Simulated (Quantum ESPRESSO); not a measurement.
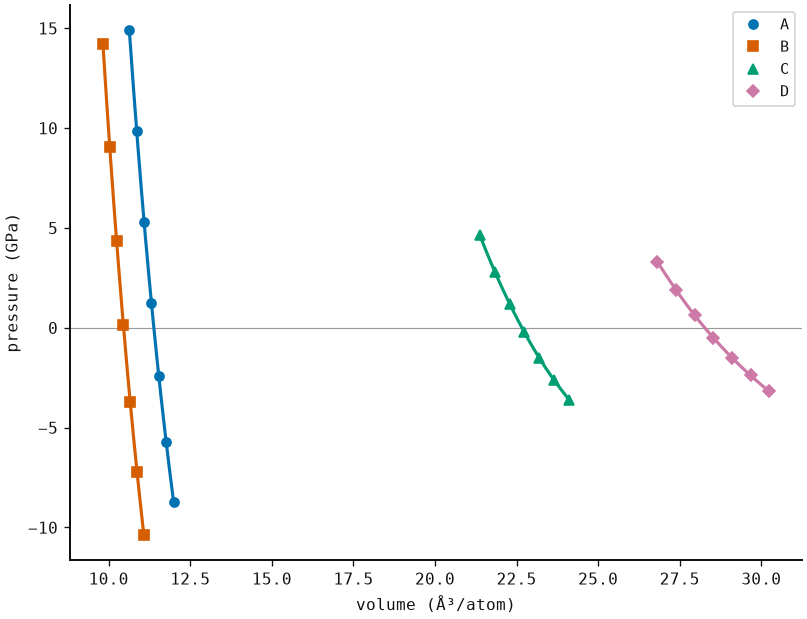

The plot gives the computed pressure against volume, with one curve for each compound, for AlN, GaAs, GaN and InAs (all in space group P6_3mc (No. 186)). The labels are replaced by letters.

Method: plane-wave DFT, no spin polarisation; energies at scaled volumes of the given cell, shape and fractions fixed, counted from the fit's minimum, third-order Birch-Murnaghan fit (Quantum ESPRESSO 7.5). Level: PBEsol.

- occupations: Fermi–Dirac
- smearing width: 0.05 eV
- potentials: PseudoDojo 0.4.1 SR PBEsol standard
- wave cutoff: 1143 eV
- density cutoff: 4572 eV

### Which letter stands for which compound?

A: GaN; B: AlN; C: GaAs; D: InAs.

Limits of the calculation: the atomic fractions, and in a volume scan the shape, are frozen while scaling, which makes layered, chain and framework solids too stiff.

Time and hardware: 4 timed runs behind this (PBEsol equation of state; inputs of 4 atoms) took 4.7 to 6.8 min of wall time each, on one thread of various Arm Neoverse and Intel Xeon processors. The hosts were shared with other jobs, which can slow a run.
